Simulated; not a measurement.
MnV: several calculations on one system

Part 1: Vibrations

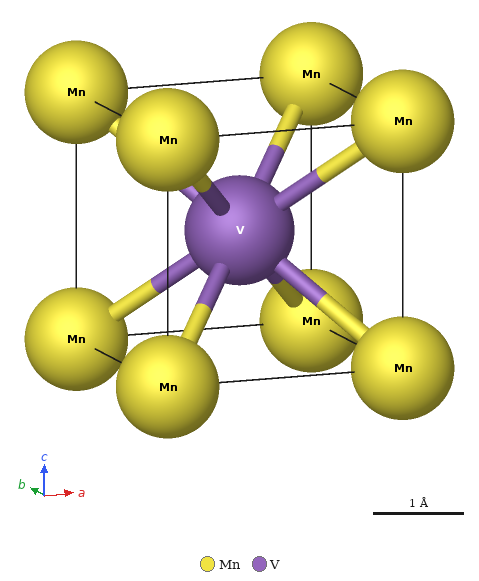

Lattice vibrations of crystalline MnV relaxed at 2 GPa, space group Pm-3m (No. 221), at the zone centre. Style: ball-and-stick. Shown: the cell of the calculation, slightly off an axis.

These are results of DFT PBEsol, scalar-relativistic, plane waves, PAW, not measurements. Settings: plane-wave cutoff 420 eV; k-point mesh 14 × 14 × 14; occupations fermi dirac; smearing width 0.15 eV; target pressure 2 GPa; no spin polarisation.

The frequencies depend somewhat on the k-mesh and the smearing.

List the optical modes.

The calculation's cell holds 2 atoms, so there are 3 optical modes, in 1 level. The optical modes span T₁u. No level is unstable.

| level | symmetry | frequency (cm⁻¹) | activity |
| --- | --- | --- | --- |
| 1 | T₁u | 261 | infrared-active |

The crystal is a metal, so free carriers screen the infrared response.

The modes drawn as arrows (one member of each degenerate set):

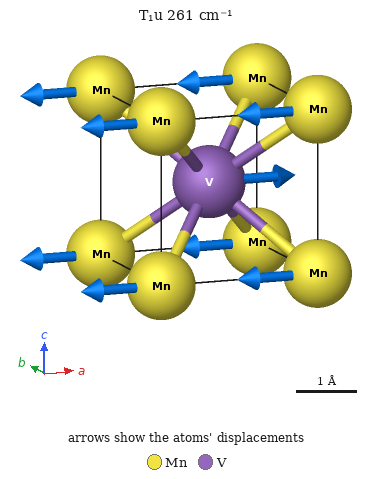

Limits of the set-up: an element that often carries a moment was run without spin polarisation.

Part 2: One mode

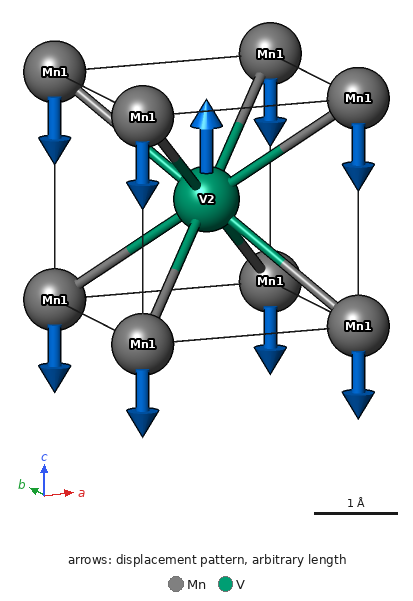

One vibrational mode of crystalline MnV at 0.98 times its rest volume at the zone centre. The blue arrows are the displacements of the atoms (eigenvector over the root of the mass), of arbitrary overall length and sign. A ball-and-stick model of the cell of the calculation, seen slightly off an axis.

All numbers below come from an electronic-structure code, DFT PBEsol, scalar-relativistic, plane waves, PAW.

Input
```yaml
crystal:
  lattice:
    - [2.8189349483, 0.0, 0.0]
    - [0.0, 2.8189349483, 0.0]
    - [0.0, 0.0, 2.8189349483]
  atoms:
    - { symbol: Mn, position: [0.0, 0.0, 0.0] }
    - { symbol: V, position: [0.5, 0.5, 0.5] }
basis:
  ecutwfc: 420
kpoints:
  mp_grid: { grid: [14, 14, 14] }
hamiltonian:
  xc: pbesol
scf:
  occupations: { method: fermi_dirac, width: 0.15 }
output:
  eigenvalues: true
phonons:
  method: dfpt
  eigenvectors: true
```

Run as
```bash
dft run input.yaml --threads 1 --pin off --max-ram 3072MiB --backend cpu --events-out ev --progress --plain --runs-dir out
```

The frequencies depend somewhat on the k-mesh and the smearing.

> What mode is this, and where does it lie in the spectrum?

This is the T₁u mode (triply degenerate; one member of the set is drawn) at 268 cm⁻¹, the only optical level, infrared-active by symmetry. The V sublattice moves against the Mn sublattice, along c; the kinetic energy is shared as V 52 %, Mn 48 %. The crystal is a metal, so free carriers screen the infrared response.

Limits of the set-up: an element that often carries a moment was run without spin polarisation.

Part 3: One mode

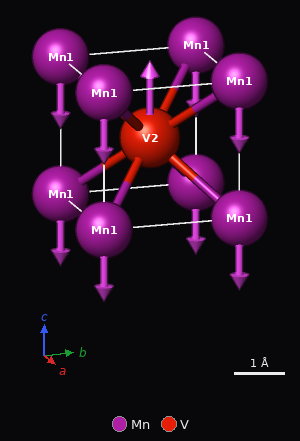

One vibrational mode of crystalline MnV at 1.02 times its rest volume at the zone centre. Displacements are drawn as pink arrows; their common scale and sign are arbitrary. A ball-and-stick model of the cell of the calculation, seen slightly off an axis.

Computed with DFT PBEsol, scalar-relativistic, plane waves, PAW.

Input file:
```yaml
crystal:
  lattice:
    - [2.8567775169, 0.0, 0.0]
    - [0.0, 2.8567775169, 0.0]
    - [0.0, 0.0, 2.8567775169]
  atoms:
    - { symbol: Mn, position: [0.0, 0.0, 0.0] }
    - { symbol: V, position: [0.5, 0.5, 0.5] }
basis:
  ecutwfc: 420
kpoints:
  mp_grid: { grid: [14, 14, 14] }
hamiltonian:
  xc: pbesol
scf:
  occupations: { method: fermi_dirac, width: 0.15 }
output:
  eigenvalues: true
phonons:
  method: dfpt
  eigenvectors: true
```

Launched with:
```bash
dft run input.yaml --threads 1 --pin off --max-ram 3072MiB --backend cpu --events-out ev --progress --plain --runs-dir out
```

The frequencies depend somewhat on the k-mesh and the smearing.

Question: What mode is this, and where does it lie in the spectrum?

Answer: This is the T₁u mode (triply degenerate; one member of the set is drawn) at 247 cm⁻¹, the only optical level, infrared-active by symmetry. The V sublattice moves against the Mn sublattice, along c; the kinetic energy is shared as V 52 %, Mn 48 %. The crystal is a metal, so free carriers screen the infrared response.

Limits of the set-up: an element that often carries a moment was run without spin polarisation.

Part 4: Softest mode

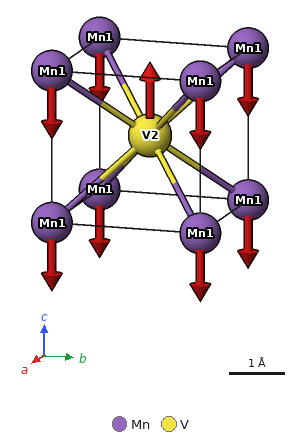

The lowest optical mode of crystalline MnV, space group Pm-3m (No. 221), at the zone centre. The red arrows are the displacements of the atoms (eigenvector over the root of the mass), of arbitrary overall length and sign. Style: ball-and-stick. Shown: the cell of the calculation, slightly off an axis.

These are results of an electronic-structure code, DFT PBEsol, scalar-relativistic, plane waves, PAW, not measurements.

Input file:
```yaml
crystal:
  lattice:
    - [2.8379823838, 0.0, 0.0]
    - [0.0, 2.8379823838, 0.0]
    - [0.0, 0.0, 2.8379823838]
  atoms:
    - { symbol: Mn, position: [0.0, 0.0, 0.0] }
    - { symbol: V, position: [0.5, 0.5, 0.5] }
basis:
  ecutwfc: 420
kpoints:
  mp_grid: { grid: [14, 14, 14] }
hamiltonian:
  xc: pbesol
scf:
  occupations: { method: fermi_dirac, width: 0.15 }
output:
  eigenvalues: true
phonons:
  method: dfpt
  eigenvectors: true
```

Run as
```bash
dft run input.yaml --threads 1 --pin off --max-ram 3072MiB --backend cpu --events-out ev --progress --plain --runs-dir out
```

The frequencies depend somewhat on the k-mesh and the smearing.

### Is the structure stable against all modes at this point?

Yes: this softest mode has a real frequency, and so have all others here. That speaks for this wave vector alone: the rest of the zone wasn't checked in this run. This is the T₁u mode (triply degenerate; one member of the set is drawn) at 31.9 meV, the only optical level, infrared-active by symmetry. The V sublattice moves against the Mn sublattice, along c; the kinetic energy is shared as V 52 %, Mn 48 %. The crystal is a metal, so free carriers screen the infrared response.

Limits of the set-up: an element that often carries a moment was run without spin polarisation.

Part 5: Softest mode

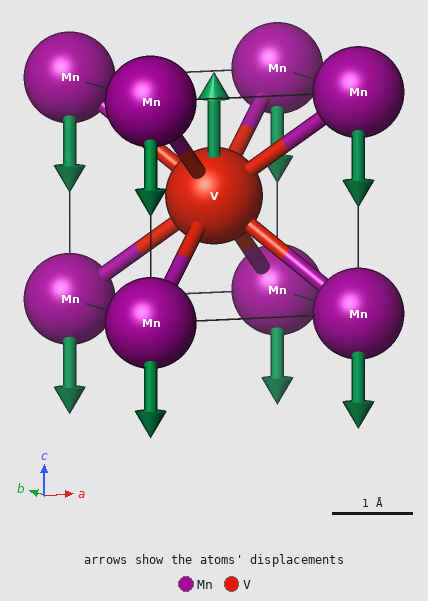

The lowest optical mode of crystalline MnV relaxed at 6 GPa, space group Pm-3m (No. 221), at the zone centre. The green arrows are the displacements of the atoms (eigenvector over the root of the mass), of arbitrary overall length and sign. A ball-and-stick model of the cell of the calculation, seen slightly off an axis.

All numbers below come from an electronic-structure code, DFT PBEsol, scalar-relativistic, plane waves, PAW.

The input:
```yaml
crystal:
  lattice:
    - [2.8173635502, 0.0, 0.0]
    - [0.0, 2.8173635502, 0.0]
    - [0.0, 0.0, 2.8173635502]
  atoms:
    - { symbol: Mn, position: [0.0, 0.0, 0.0] }
    - { symbol: V, position: [0.5, 0.5, 0.5] }
basis:
  ecutwfc: 420
kpoints:
  mp_grid: { grid: [14, 14, 14] }
hamiltonian:
  xc: pbesol
scf:
  occupations: { method: fermi_dirac, width: 0.15 }
output:
  eigenvalues: true
phonons:
  method: dfpt
  eigenvectors: true
```

Run as
```bash
dft run input.yaml --threads 1 --pin off --max-ram 3072MiB --backend cpu --events-out ev --progress --plain --runs-dir out
```

The frequencies depend somewhat on the k-mesh and the smearing.

> Is this crystal at a minimum with respect to the drawn distortion?

Yes: this softest mode has a real frequency, and so have all others here. That speaks for this wave vector alone: the rest of the zone wasn't checked in this run. This is the T₁u mode (triply degenerate; one member of the set is drawn) at 269 cm⁻¹, the only optical level, infrared-active by symmetry. The V sublattice moves against the Mn sublattice, along c; the kinetic energy is shared as V 52 %, Mn 48 %. The crystal is a metal, so free carriers screen the infrared response.

Limits of the set-up: an element that often carries a moment was run without spin polarisation.

Time and hardware: 5 timed runs behind this (PBEsol phonon) took 38 to 39 s of wall time each (median 38 s), on one thread of Arm Neoverse V1. The hosts were shared with other jobs. The program was a development build.
